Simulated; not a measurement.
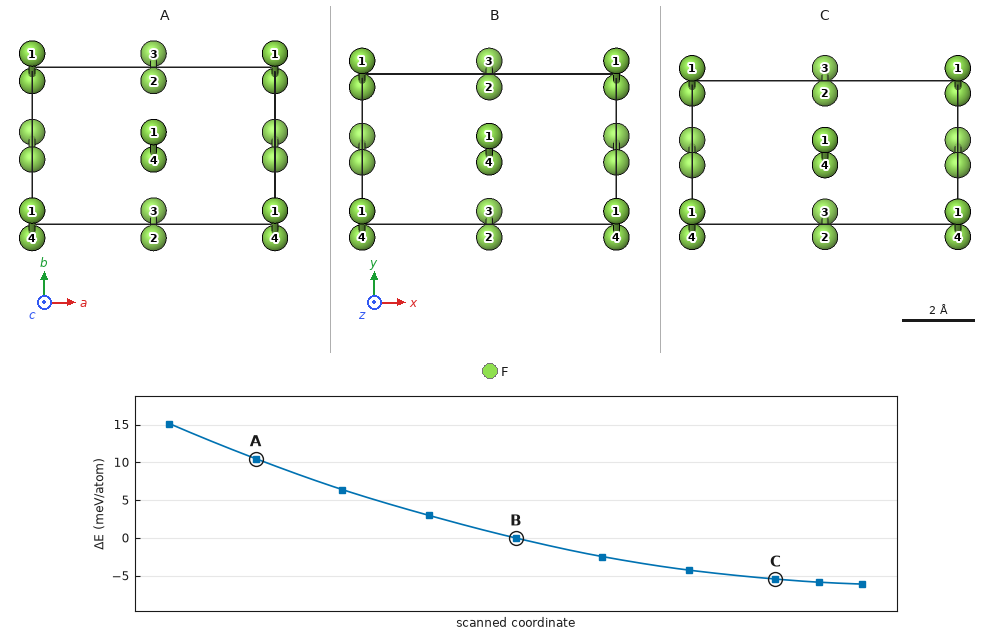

Frames of a one-coordinate scan of crystalline F (Cmce). x, y and z are the Cartesian axes of the input. A ball-and-stick model of the conventional cell (2 times the calculation's cell), seen along the c axis. Lengths and directions refer to the drawn axes.

Computed with DFT PBEsol, scalar-relativistic, plane waves, PAW. Set-up: plane-wave cutoff 420 eV; k-point mesh 6 × 6 × 4; occupations gaussian; smearing width 0.05 eV; no spin polarisation. Energies (free energies at the smearing named) are counted from the cell as listed in its source, which wasn't relaxed.

**What is being scanned?**

The cell is strained along x and oppositely along y, with the atoms kept at their fractional coordinates. In the frames the strain is −0.045 (A), 0.00 (B), 0.045 (C). Of the computed points the lowest is at the strain 0.06, −6.1 meV/atom. The energy is still falling at the end of the range, so the minimum along this coordinate lies there or beyond. The unrelaxed reference is under a pressure of −1.5 GPa. The distortion keeps the space group Cmce. At the strain −0.06 the cell of the drawing goes a 7.080 → 6.655 Å, b 4.184 → 4.435 Å.

Run times: 10 of the runs behind this (PBEsol single point; inputs of 4 atoms) took 1.8 to 2 s of wall time each (median 1.9 s), on one thread (processor not recorded). The program was a development build.
